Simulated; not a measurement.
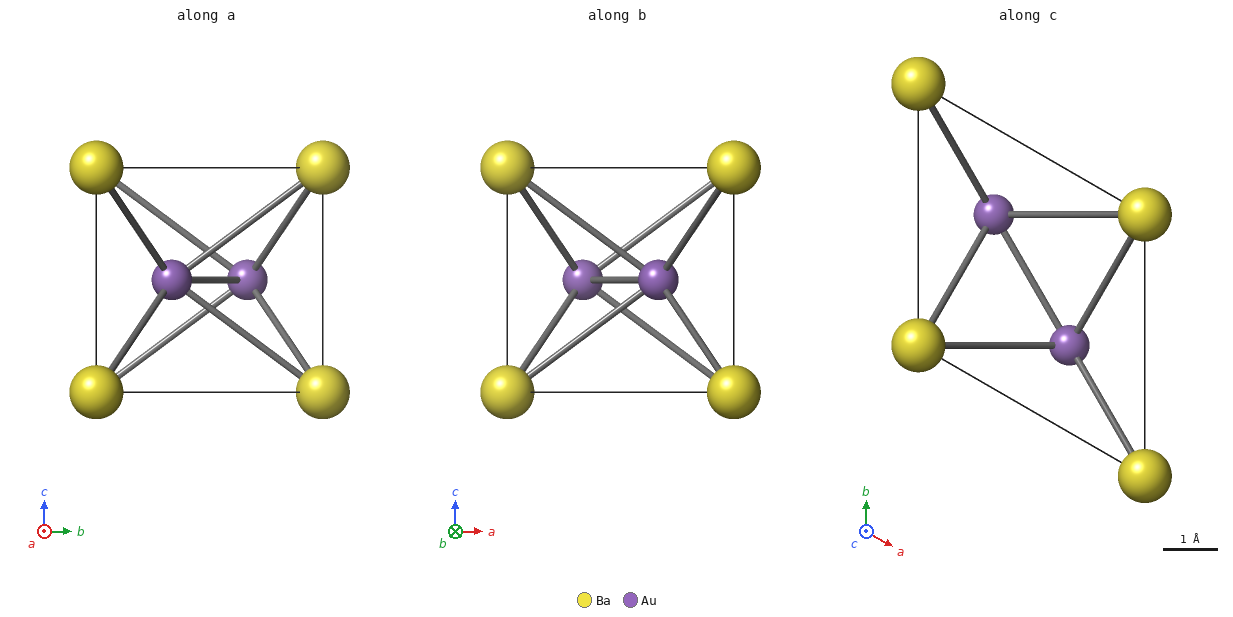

Ball-and-stick drawing of the structure, looking along the a axis, along the b axis and along the c axis. Atoms at the boundary of the conventional unit cell (the box) are drawn once for each face, edge or corner they touch.

The composition is BaAu2.

### Name the structure type.

AlB₂ type.

### What is the topology of the bonding, in broad terms?

The bonds build a three-dimensional framework.

Starting structure: a structure as deposited in the Crystallography Open Database. Later steps of the study changed the cell or its atoms. An electronic-structure calculation with the program was run on it.

The PBEsol single point behind this (3 atoms in its input) took 29 s of wall time on one thread of Arm Neoverse V1, with a peak memory of 0.5 GiB. The host was shared, and the program was a development build.
